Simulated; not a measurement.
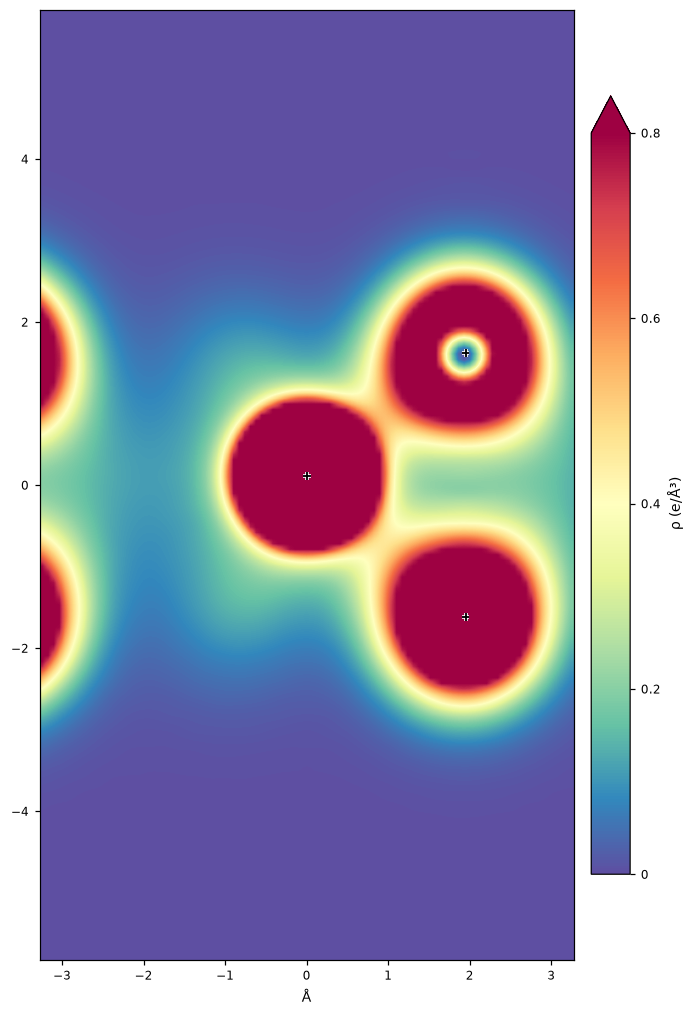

The valence electron density on a plane through atoms (crosses mark nuclei in the plane).

Method: DFT PBE+D3(BJ), scalar-relativistic, plane waves, PAW.

Candidates:
A. TaS2 (slab), a = 3.34 Å, b = 3.34 Å, c = 23.67 Å, α = 90.00°, β = 90.00°, γ = 120.00°. 
B. NbSeS (slab), a = 3.38 Å, b = 3.38 Å, c = 20.24 Å, α = 90.00°, β = 90.00°, γ = 120.00°. Computed without spin polarisation.

Q: Which system is this?

A: Candidate B: NbSeS on the (110) plane of the calculation cell, a cut from vacuum to vacuum, which holds Nb, S and Se. Nb–S (2.46 Å): the density is about 0.53 e/Å³ at the midpoint. Nb–Se (2.61 Å): ρ is about 0.46 e/Å³ halfway.

Timing: of two timed runs behind this, the shorter needed 4.8 s of wall time and the longer 65 s, on one thread of Intel Xeon Platinum 8488C (Sapphire Rapids). Shared hosts; development build.
